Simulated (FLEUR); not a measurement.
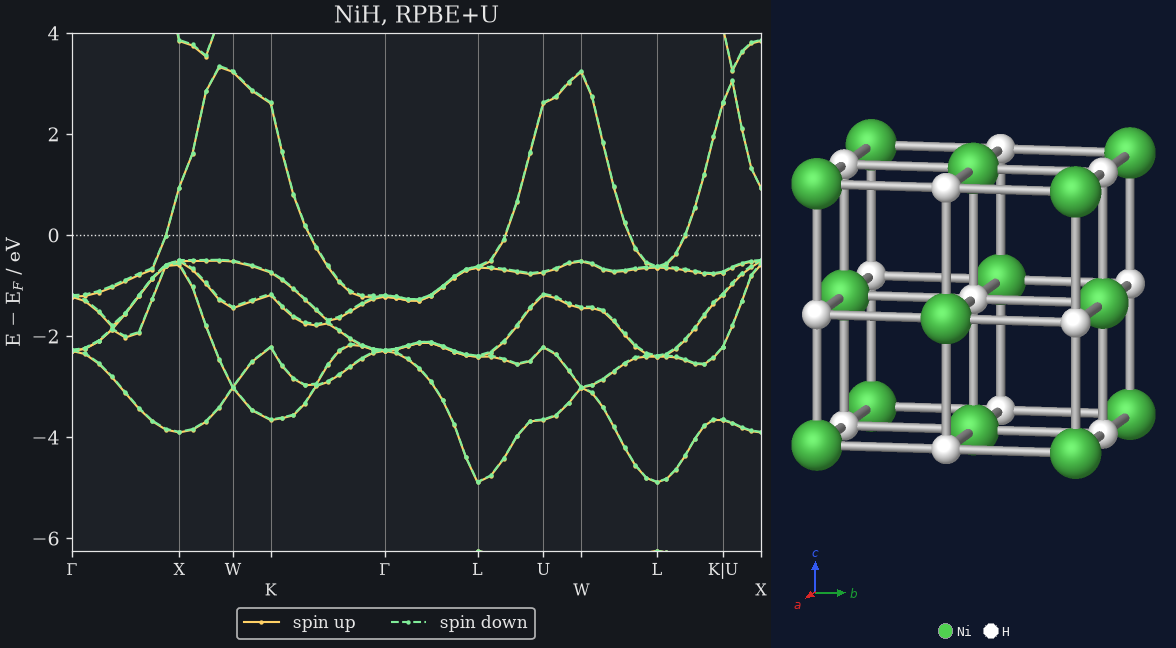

Describe the figure.

Band structure of rocksalt NiH, space group Fm-3m, 2 atoms in the primitive cell (cubic a = 3.677 Å), beside the structure. Level of theory: RPBE, Ni d U = 5.3 eV, J = 0.9 eV, all-electron, collinear spin, random start that ends with little or no moment, no spin-orbit coupling, 12×12×12 k mesh, Gaussian smearing of 0.05 eV; code FLEUR MaX-R8.1 (patched build s14). Energies are counted from the Fermi level. The path has few k points, so lines between them are rough.

A metal: bands cross the Fermi level along this path. At K the nearest levels lie 0.72 eV below and 2.61 eV above the Fermi level.

The cell comes from a database of computed structures, and whether it is the stable form of this composition wasn't checked. Bands are joined in order of energy, so crossings between the computed points show as kinks or gaps.

The RPBE+U band structure behind this (2 atoms in its input) needed 32 s on one thread of Intel Xeon at 2.6 GHz (Ice Lake). Command: `inpgen -f crystal.txt -profile fast; fleur; fleur (bands)`. The host was shared, so the time is rough.
